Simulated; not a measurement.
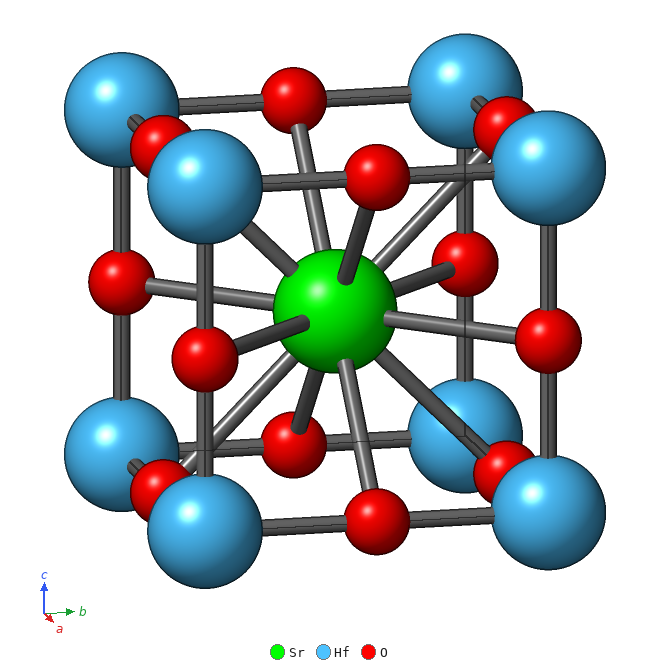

This ball-and-stick model is shown slightly off an axis. The frame is the conventional unit cell; atoms at its boundary are shown with their periodic copies.

SrHfO$_{3}$, cubic perovskite, space group Pm-3m (No. 221), a = 4.118 Å, b = 4.118 Å, c = 4.118 Å, α = 90.00°, β = 90.00°, γ = 90.00°. The initial geometry was a structure listed in the Materials Project. Earlier steps of the study may have refined or changed the cell and positions. It went into a calculation with the program.

This one geometry was computed with an electronic-structure code (DFT, plane waves, PAW) at six levels of theory: LDA, LC-wPBE, HSE06, PBE0, dielectric-dependent PBE0 (fraction 1/eps_inf of PBE) and PBE. It was relaxed beforehand with r2SCAN.

### Which level gives the highest pressure at this volume, and what does that say about its equilibrium volume?

Highest: PBE (3.9 GPa), which points to the largest equilibrium volume. Lowest, with the smallest volume: LDA (-6.2 GPa). Levels within 0.5 GPa of each other can't be told apart.

### How does the band gap change with the level of theory?

LDA: a gap of 3.64 eV, indirect; PBE: a gap of 3.82 eV, indirect; HSE06: a gap of 5.36 eV, indirect; dielectric-dependent PBE0 (fraction 1/eps_inf of PBE): a gap of 5.90 eV, indirect; PBE0: a gap of 6.11 eV, indirect; LC-wPBE: a gap of 10.90 eV, indirect.

### Collect the results in a table.

| level | cutoff (eV) | k-mesh of the run's cell | gap (eV) | pressure (GPa) |
| --- | --- | --- | --- | --- |
| LDA | 420 | 6×6×6 | 3.64 | -6.2 |
| LC-wPBE | 420 | 4×4×4 | 10.90 | -0.3 |
| HSE06 | 420 | 4×4×4 | 5.36 | 0.2 |
| PBE0 | 420 | 4×4×4 | 6.11 | 0.2 |
| dielectric-dependent PBE0 (fraction 1/eps_inf of PBE) | 420 | 4×4×4 | 5.90 | 0.5 |
| PBE | 420 | 6×6×6 | 3.82 | 3.9 |

Gaps are taken on the k-mesh, the band path or extra points of each run.

Cost: 6 timed runs behind this (inputs of 5 atoms) took 1.6 to 94 s of wall time each (median 53 s), on 2 threads of AMD EPYC 7R13 (Zen 3), plus one NVIDIA H100 GPU for 4 of the runs. For example: LDA single point, 1.6 s on 2 threads; PBE band structure, 2.3 s on 2 threads; PBE0 single point, 51 s on one NVIDIA H100 GPU, with 2 threads; HSE06 single point, 55 s on one NVIDIA H100 GPU, with 2 threads; LC-wPBE single point, 94 s on one NVIDIA H100 GPU, with 2 threads. This isn't a like-for-like benchmark. The hosts were shared, and the program was a development build.
